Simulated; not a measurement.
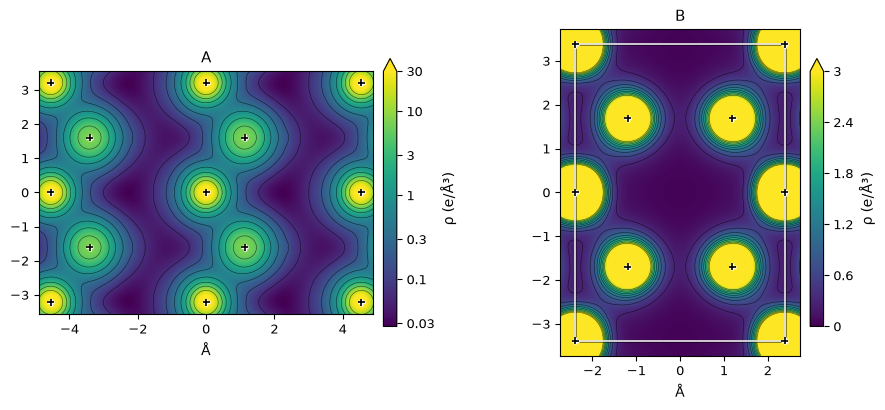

The valence charge density (pseudo) of 2 systems, each on a plane through atoms (crosses mark nuclei in the plane).

These are results of an electronic-structure code, DFT, PBEsol, plane waves, PAW, not measurements.

System 1: TiO₂, the (110) plane of the conventional cell. Space group Fm-3m; started from the fluorite prototype, which need not be the ambient phase; computed without spin polarisation.

```
Ti O
1.0
     4.77733    0.00000    0.00000
     0.00000    4.77733    0.00000
     0.00000    0.00000    4.77733
Ti O
4 8
Direct
  0.00000 0.00000 0.00000
  0.50000 0.50000 0.00000
  0.50000 0.00000 0.50000
  0.00000 0.50000 0.50000
  0.25000 0.25000 0.25000
  0.75000 0.75000 0.25000
  0.75000 0.25000 0.75000
  0.25000 0.75000 0.75000
  0.75000 0.25000 0.25000
  0.25000 0.75000 0.25000
  0.25000 0.25000 0.75000
  0.75000 0.75000 0.75000
```

System 2: ZnO, the (101) plane of the conventional cell. Space group F-43m; started from the measured structure prototype, which need not be the ambient phase.

```
Zn O
1.0
     4.54869    0.00000    0.00000
     0.00000    0.00000   -4.54869
     0.00000    4.54869    0.00000
Zn O
4 4
Direct
  0.50000 0.50000 0.00000
  0.00000 0.50000 0.50000
  0.00000 0.00000 0.00000
  0.50000 0.00000 0.50000
  0.25000 0.75000 0.25000
  0.75000 0.75000 0.75000
  0.75000 0.25000 0.25000
  0.25000 0.25000 0.75000
```

Which map belongs to which system?

Panel A is system 2, ZnO: the plane holds Zn and O. Zn–O (1.97 Å): the density is about 0.61 e/Å³ at the midpoint. Panel B is system 1, TiO₂: the plane holds Ti and O. Ti–O (2.07 Å): the density is about 0.56 e/Å³ at the midpoint.

Cost: of two timed runs behind this (PBEsol relaxation; inputs of 2 to 3 atoms), the shorter took 3.7 s of wall time and the longer 4.6 s, on 2 threads of Arm Neoverse V1. Launch command: `dft run input.yaml --threads 2 --pin off --max-ram 2211MiB --backend cpu --events-out ev --progress --plain --runs-dir out`. The hosts were shared, so the times are rough. The program was a development build.
